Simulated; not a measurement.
ScCl₃ and related structures: several calculations on one system

## 1. Relaxation

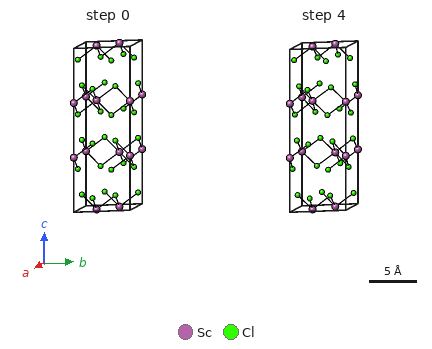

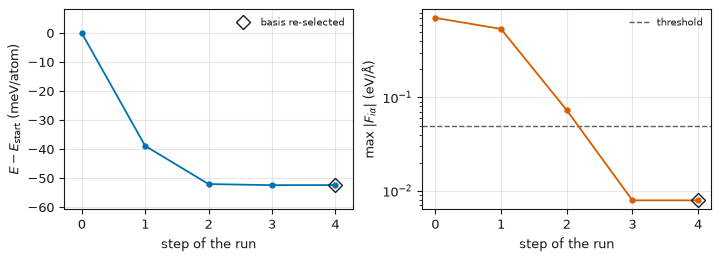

First and last geometry of a relaxation of solid ScCl3 (set up in R-3) (coarse preliminary run), with the history of the run. A ball-and-stick model of the conventional cell (3 times the calculation's cell), seen slightly off an axis. Lengths and directions refer to the drawn axes.

Theory: DFT PBE+D3(BJ), scalar-relativistic, plane waves, PAW.

The input:
```yaml
crystal:
  lattice:
    - [3.1919986625, 1.842901287, 5.92667]
    - [-3.1919986625, 1.842901287, 5.92667]
    - [0.0, -3.6858025741, 5.92667]
  atoms:
    - { symbol: Sc, position: [0.3333, 0.3333, 0.3333] }
    - { symbol: Sc, position: [0.6667, 0.6667, 0.6667] }
    - { symbol: Cl, position: [0.082, 0.4153, 0.7487] }
    - { symbol: Cl, position: [0.7487, 0.082, 0.4153] }
    - { symbol: Cl, position: [0.4153, 0.7487, 0.082] }
    - { symbol: Cl, position: [0.918, 0.5847, 0.2513] }
    - { symbol: Cl, position: [0.2513, 0.918, 0.5847] }
    - { symbol: Cl, position: [0.5847, 0.2513, 0.918] }
basis:
  ecutwfc: 420
kpoints:
  mp_grid: { grid: [6, 6, 6] }
hamiltonian:
  xc: pbe
  dispersion: d3bj
scf:
  occupations: { method: gaussian, width: 0.1 }
output:
  forces: true
  stress: true
  eigenvalues: true
relax:
  adjacent_minimum: "off"
  f_tol: 0.05
  max_steps: 80
  cell: { stress_tol: 0.5 }
```

Run as
```bash
dft run input.yaml --threads 4 --pin off --max-ram 9216MiB --backend cpu --events-out ev --progress --plain --runs-dir out
```

Did the run converge, and what did it change?

Answer. It converged. After 3 accepted moves (4 points after the start) the energy has fallen by 52.4 meV per atom. The largest force component goes from 0.71 to 0.0079 eV/Å. Pressure: −4.35 GPa at the start and −0.03 GPa at the end. At 1 point the geometry stayed and the basis and grid were re-selected for the new cell (energy shift of less than 0.05 meV per atom at most each time). The largest moves relative to the cell, 0.15 Å, are those of Cl3, Cl4, Cl5, Cl6, Cl7 and Cl8. Cl3 goes roughly along +b. Sc stays in place. The drawn cell changes as follows: a = b 6.384 → 6.354 Å (−0.5 %), c 17.780 → 17.670 Å (−0.6 %); the volume changes by −1.6 %. Some distances before and after: Sc1–Cl3 2.580 → 2.491 Å. Among the angles between lasting bonds that change: Cl3–Sc2–Cl7 180.0° → 174.3°, Cl3–Sc2–Cl8 88.8° → 93.2°, Cl3–Sc2–Cl6 88.8° → 85.1°. The space group stays R-3 (No. 148). Cost: 27 s on 4 threads of Arm Neoverse V1, on a shared host, peak memory 0.74 GiB.

## 2. Relaxation

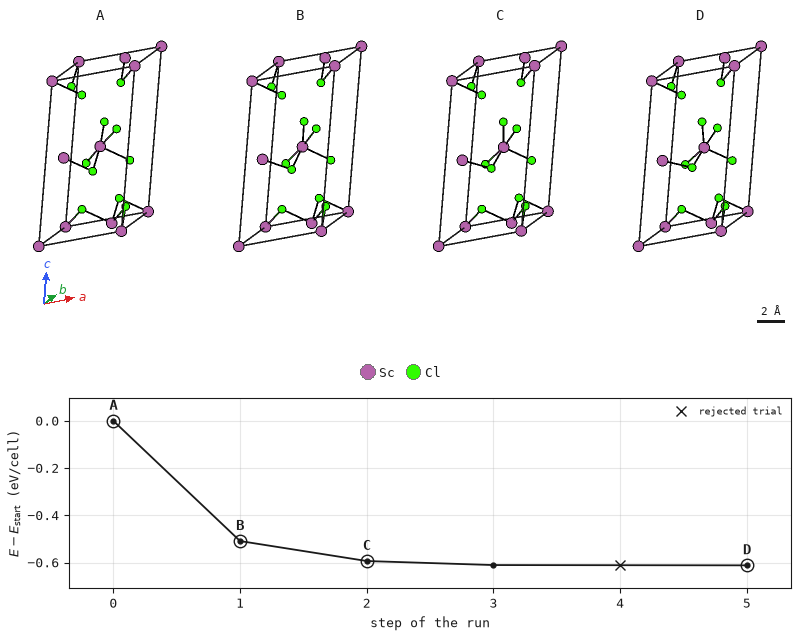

Frames of a relaxation of a defect cell of composition Sc$_{4}$Cl$_{11}$ (cell charge +1), marked on the history of the run. The picture is a ball-and-stick view of the cell of the calculation, reduced to other axes (origin shifted), seen slightly off an axis. Lengths and directions refer to the drawn axes.

Case: Cl vacancy, atoms relaxed.

These are results of DFT PBE+D3(BJ), scalar-relativistic, plane waves, PAW, not measurements.

The input:
```yaml
crystal:
  lattice:
    - [3.1754021546, -5.4999578662, 0.0]
    - [6.3508043092, 0.0, 0.0]
    - [3.1754021546, -1.8333192888, 11.7942808662]
  atoms:
    - { symbol: Sc, position: [0.8332864536, 0.8332864536, 0.5001406392] }
    - { symbol: Sc, position: [0.3332864536, 0.3332864536, 0.0001406392] }
    - { symbol: Sc, position: [0.6667135464, 0.6667135464, 0.9998593608] }
    - { symbol: Sc, position: [0.1667135464, 0.1667135464, 0.4998593608] }
    - { symbol: Cl, position: [0.60394513, 0.9595543165, 0.1200416909] }
    - { symbol: Cl, position: [0.8164588626, 0.10394513, 0.6200416909] }
    - { symbol: Cl, position: [0.3164588626, 0.60394513, 0.1200416909] }
    - { symbol: Cl, position: [0.4595543165, 0.8164588626, 0.6200416909] }
    - { symbol: Cl, position: [0.9595543165, 0.3164588626, 0.1200416909] }
    - { symbol: Cl, position: [0.39605487, 0.0404456835, 0.8799583091] }
    - { symbol: Cl, position: [0.89605487, 0.5404456835, 0.3799583091] }
    - { symbol: Cl, position: [0.6835411374, 0.39605487, 0.8799583091] }
    - { symbol: Cl, position: [0.1835411374, 0.89605487, 0.3799583091] }
    - { symbol: Cl, position: [0.0404456835, 0.6835411374, 0.8799583091] }
    - { symbol: Cl, position: [0.5404456835, 0.1835411374, 0.3799583091] }
total_charge: 1
basis:
  ecutwfc: 420
kpoints:
  mp_grid: { grid: [3, 3, 4] }
hamiltonian:
  xc: pbe
  dispersion: d3bj
scf:
  occupations: { method: gaussian, width: 0.05 }
output:
  forces: true
  stress: true
  eigenvalues: true
  write_density: true
  write_potential: true
  elf: true
  volumetric_format: npy
relax:
  adjacent_minimum: "off"
  f_tol: 0.02
  max_steps: 50
```

Run as
```bash
dft run input.yaml --threads 4 --pin off --max-ram 9216MiB --backend cpu --events-out ev --progress --plain --runs-dir out
```

Q: What happens along the run?

A: The largest moves, 0.33 Å, are those of Sc1 and Sc4. Sc4 goes roughly along [3 1 −1]. By element the largest moves are Sc 0.33 Å, Cl 0.28 Å. The cell stays as it was. Some distances before and after: Sc1–Cl15 2.489 → 2.359 Å, Sc1–Cl6 2.491 → 2.441 Å, Sc1–Cl11 2.489 → 2.446 Å, Sc1–Cl13 2.489 → 2.503 Å. Among the angles between lasting bonds that change: Sc1–Cl11–Sc4 94.8° → 117.7°, Cl6–Sc1–Cl11 174.2° → 153.2°, Cl6–Sc1–Cl15 93.4° → 105.1°. The energy falls by 0.612 eV per cell of the calculation in 4 accepted moves (5 points after the start). Largest force component: 1.5 eV/Å at the start, 0.0069 eV/Å at the end. The line search rejected the trial step at point 4 of the run, counted from 0. The run took 2.1 min on 4 threads of Arm Neoverse V1 (shared host), peak memory 1.2 GiB. From step 0 to 1: Sc atoms move most (0.19 Å), energy −0.509 eV per cell of the calculation. From step 1 to 2: Sc1 moves most (0.10 Å), energy −84.6 meV per cell of the calculation. From step 2 to 5: Cl11 moves most (0.12 Å), energy −18.3 meV per cell of the calculation.

Limits of the set-up: the periodic images lie only 6.4 Å apart, so the values are limited by the cell's size; the cell is charged, on a uniform background, and energies carry no finite-size correction.

## 3. Path

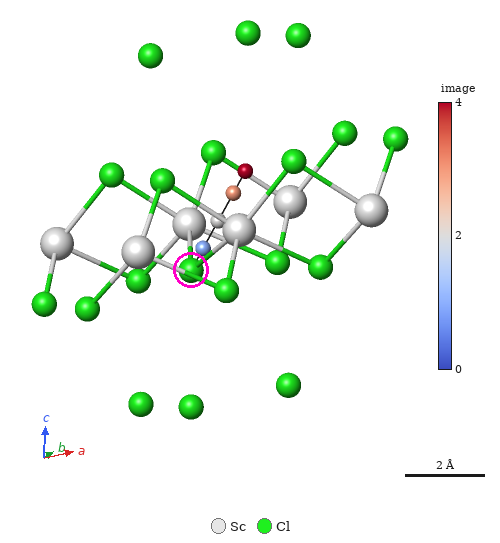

NEB run on a defect cell of composition Sc₄Cl₁₁ (cell charge +1) with a Cl vacancy (15 atoms in the cell). Images are numbered from 0 (start) to 4 (end). The start is drawn whole; smaller spheres mark the moving atoms (Cl) in the later images, joined by lines and coloured by the number of the image. A ball-and-stick model of the atoms within 5.7 Å of the middle of the path, seen slightly off an axis. The moving atom is ringed, with any periodic copies. Bonds to atoms that aren't drawn are left out.

Method: DFT PBE+D3(BJ), scalar-relativistic, plane waves, PAW. Run with plane-wave cutoff 420 eV; k-point mesh 3 × 3 × 4; Gaussian smearing 0.05 eV; 3 movable images; climbing image; force threshold 0.05 eV/Å; iteration limit 60.

Q: Describe the path and its energy.

A: It is a vacancy jump: a nearby atom moves into the empty site and leaves its own site empty. A Cl atom travels furthest, 2.92 Å from end to end, roughly along [1 0 1], on a straight line. At the highest image its nearest neighbour (Sc) is 2.33 Å away, against 2.45 Å at the start, and the surrounding atoms stand up to 0.24 Å off the mean of their end positions. The two ends have the same energy, and the highest point, image 2, lies 0.56 eV above the start. The band converged in 6 iterations. The largest component of the band force went from 4.4 to 0.025 eV/Å. The climbing image converged on the top of the path. Its curvatures weren't checked.

Limits of the set-up: the periodic images lie only 6.4 Å apart, so the values are limited by the cell's size; the cell is charged, on a uniform background, and energies carry no finite-size correction.

Cost: 6.5 min on 4 threads of Arm Neoverse V1 (shared host), peak memory 2.4 GiB.
